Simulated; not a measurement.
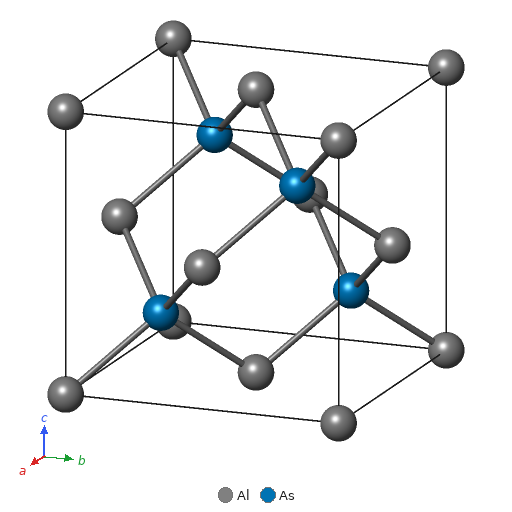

System: AlAs, space group F-43m (No. 216). The picture shows the conventional cell.

Structure:
```yaml
crystal:
  lattice:
    - [0.00000, 2.83730, 2.83730]
    - [2.83730, 0.00000, 2.83730]
    - [2.83730, 2.83730, 0.00000]
  atoms:
    - { symbol: Al, position: [0.00000, 0.00000, 0.00000] }
    - { symbol: As, position: [0.25000, 0.25000, 0.25000] }
```

How it was computed, with an electronic-structure code: optical phonons of an insulator on the approach to the zone centre along x, y and z with the field of polar modes, imaginary frequencies are negative; plane waves with PAW datasets. Level: PBEsol, no spin polarisation.

```json
{"setting": "wave cutoff", "value": "420 eV"}
{"setting": "k mesh", "value": "8×8×8"}
{"setting": "occupations", "value": "fixed"}
{"setting": "pressure", "value": "0 GPa"}
```

Predict the polar optical modes, transverse and longitudinal, approaching the zone centre along x.

The transverse (TO, twofold) lines lie at 353.0 and the longitudinal (LO) ones at 388.8 cm⁻¹, the same along x, y and z by the cubic symmetry.

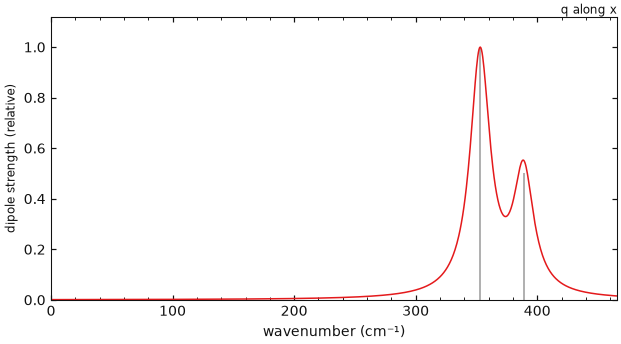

Lines are broadened by Lorentzians of 20 cm⁻¹ full width; the spectrum is scaled to its strongest line.

Keep in mind: response not fully shown to be converged on the k mesh.

Run time: a run of the PBEsol phonon calculation behind this took 5.3 min of wall time on one thread of Intel Xeon Platinum 8375C (Ice Lake), with a peak memory of 0.92 GiB. Launch command: `dft run input.yaml --threads 1 --pin off --max-ram 4096MiB --backend cpu --events-out ev --progress --plain --runs-dir out`. The host was shared with other jobs. The program was a development build.
